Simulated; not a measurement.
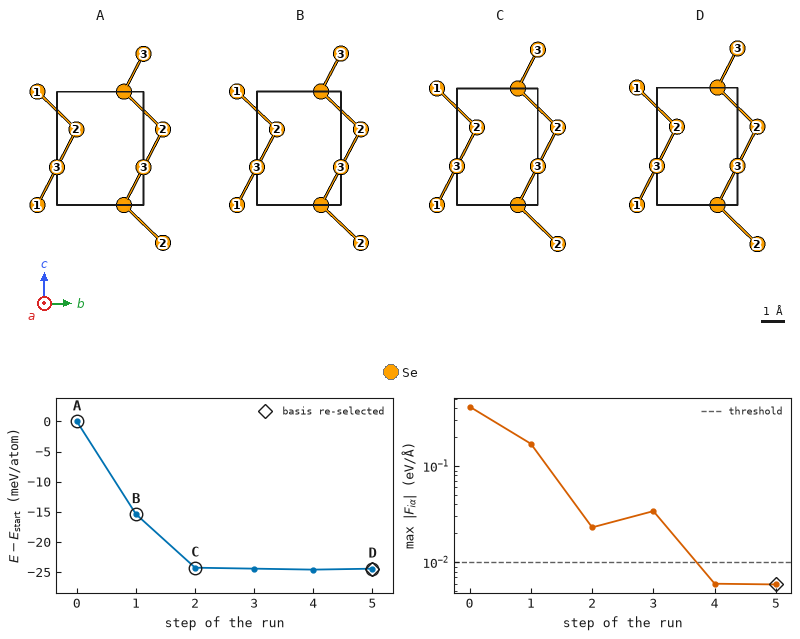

Frames of a relaxation of crystalline Se (set up in P3_121), marked on the history of the run. The picture is a ball-and-stick view of the cell of the calculation, seen along the a axis.

The run lets cell and atoms move.

Theory: Kohn-Sham DFT of a periodic cell, PBE with D3(BJ), built-in PAW.

Input file:
```yaml
crystal:
  lattice:
    - [4.3662, 0.0, 0.0]
    - [-2.1831, 3.781240118, 0.0]
    - [0.0, 0.0, 4.9536]
  atoms:
    - { symbol: Se, position: [0.7746, 0.7746, 0.0] }
    - { symbol: Se, position: [0.0, 0.2254, 0.6666666667] }
    - { symbol: Se, position: [0.2254, 0.0, 0.3333333333] }
hamiltonian:
  xc: pbe
  pseudopotentials: { kind: paw }
  dispersion: d3bj
kpoints:
  mp_grid: { grid: [7, 7, 6] }
scf:
  occupations: { method: fermi_dirac, width: 0.05 }
output:
  forces: true
  stress: true
relax:
  f_tol: 0.01
  max_steps: 40
  cell: { stress_tol: 0.05 }
```

Launched with:
```bash
dft run input.yaml --threads 2 --pin off --max-ram 5632MiB --backend cpu --events-out ev --progress --plain --runs-dir out
```

**What happens along the run?**

The largest moves relative to the cell, 0.090 Å, are those of Se1, Se2 and Se3. Se3 goes along +a. Cell: a = b 4.366 → 4.063 Å (−6.9 %), c 4.954 → 5.132 Å (+3.6 %). Volume −10.3 %. Near-neighbour distances that change, for instance: Se1–Se2 2.373 → 2.442 Å. The space group stays P3_121 (No. 152). The energy falls by 24.4 meV per atom in 4 accepted moves (5 points after the start). Largest force component: 0.42 eV/Å at the start, 0.0059 eV/Å at the end. Pressure: 0.73 GPa at the start and 0.00 GPa at the end. The SCF was repeated once at an unchanged geometry on a basis and grid sized afresh for the cell, which shifted the energy by 0.2 meV per atom at most. Energy changes below include the shifts from bases selected anew. From step 0 to 1: Se atoms move most (0.05 Å), volume −5.6 %, energy −15.4 meV per atom. From step 1 to 2: Se atoms move most (0.04 Å), volume −4.8 %, energy −8.9 meV per atom. From step 2 to 5: volume −0.1 %, energy −0.2 meV per atom.

```json
{"step": "0", "E − E(0), meV/atom": "0.00", "largest force component, eV/Å": "0.4158", "pressure, GPa": "0.73", "volume, Å³/atom": "27.261", "note": ""}
{"step": "1", "E − E(0), meV/atom": "-15.38", "largest force component, eV/Å": "0.1708", "pressure, GPa": "0.57", "volume, Å³/atom": "25.729", "note": ""}
{"step": "2", "E − E(0), meV/atom": "-24.25", "largest force component, eV/Å": "0.0230", "pressure, GPa": "0.31", "volume, Å³/atom": "24.491", "note": ""}
{"step": "3", "E − E(0), meV/atom": "-24.41", "largest force component, eV/Å": "0.0340", "pressure, GPa": "-0.35", "volume, Å³/atom": "24.662", "note": ""}
{"step": "4", "E − E(0), meV/atom": "-24.57", "largest force component, eV/Å": "0.0060", "pressure, GPa": "0.01", "volume, Å³/atom": "24.455", "note": ""}
{"step": "5", "E − E(0), meV/atom": "-24.41", "largest force component, eV/Å": "0.0059", "pressure, GPa": "0.00", "volume, Å³/atom": "24.455", "note": "same geometry, new basis"}
```

Time and hardware: the PBE+D3(BJ) cell relaxation behind this (3 atoms in its input) took 38 s of wall time on 2 threads of Intel Xeon at 2.5 GHz (Skylake/Cascade Lake), with a peak memory of 0.39 GiB. The host was shared with other jobs. The program was a development build.
